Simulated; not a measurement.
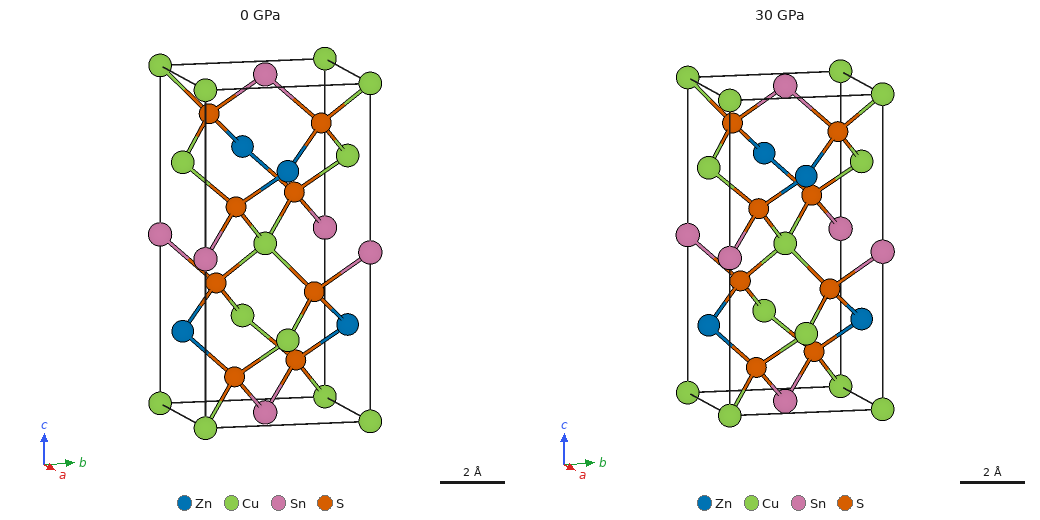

ZnCu₂SnS₄, space group I-4 (No. 82), relaxed (cell and atoms) under a series of hydrostatic pressures; the conventional cell is drawn at the lowest and the highest, to one scale (sticks follow a distance rule). The start was a measured structure from the Crystallography Open Database.

Alike in all runs: unnamed code; functional PBEsol; potentials built-in PAW; cutoff 420 eV; k mesh 7 × 7 × 7 on the run's cell of 8 atoms; occupations fermi-dirac, width 0.05 eV; no spin polarisation; no spin-orbit coupling.

```tsv
pressure (GPa)	volume (Å³/atom)	a (Å)	c (Å)
0.0	19.410	5.375	10.747
2.0	18.962	5.334	10.665
5.0	18.375	5.277	10.558
10.0	?	?	?
20.0	16.418	5.079	10.182
30.0	15.563	4.985	10.022
```

What equation of state do the given rows imply, and what volume does it predict for the missing row?

The fit gives V0 = 19.41 Å³/atom, B0 = 80 GPa and B0′ = 4.7, which puts the volume at 10.0 GPa at 17.59 Å³/atom. The run gave volume 17.588 Å³/atom; a 5.201 Å; c 10.404 Å.

Which axis yields most up to 30 GPa?

The axes shrink nearly alike: a −7.3 %, c −6.7 %, against −19.8 % in volume.

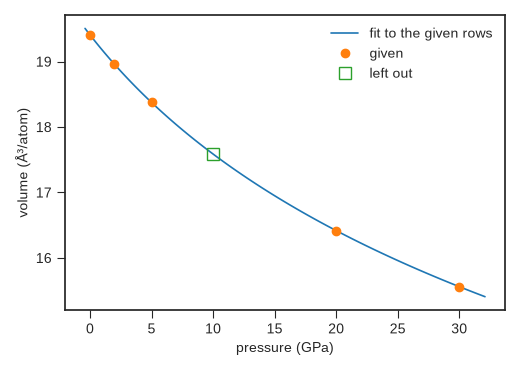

Volume against pressure, with the fit. The structure was kept in its own symmetry, so a change to another phase within this range wouldn't be seen. The gaps aren't listed, since this mesh can miss the band edges.

Caveat: the plane-wave basis is chosen anew once the cell has moved, so the energies of steps on either side of that aren't comparable.

Timing: 6 timed runs behind this (PBEsol cell relaxation; inputs of 8 atoms) took 94 s to 2.4 min of wall time each (median 2 min), on 4 threads of Arm Neoverse V1. Launch command: `dft run input.yaml --threads 4 --pin off --max-ram 11264MiB --backend cpu --events-out ev --progress --plain --runs-dir out`. The hosts were shared, so the times are rough. The program was a development build.
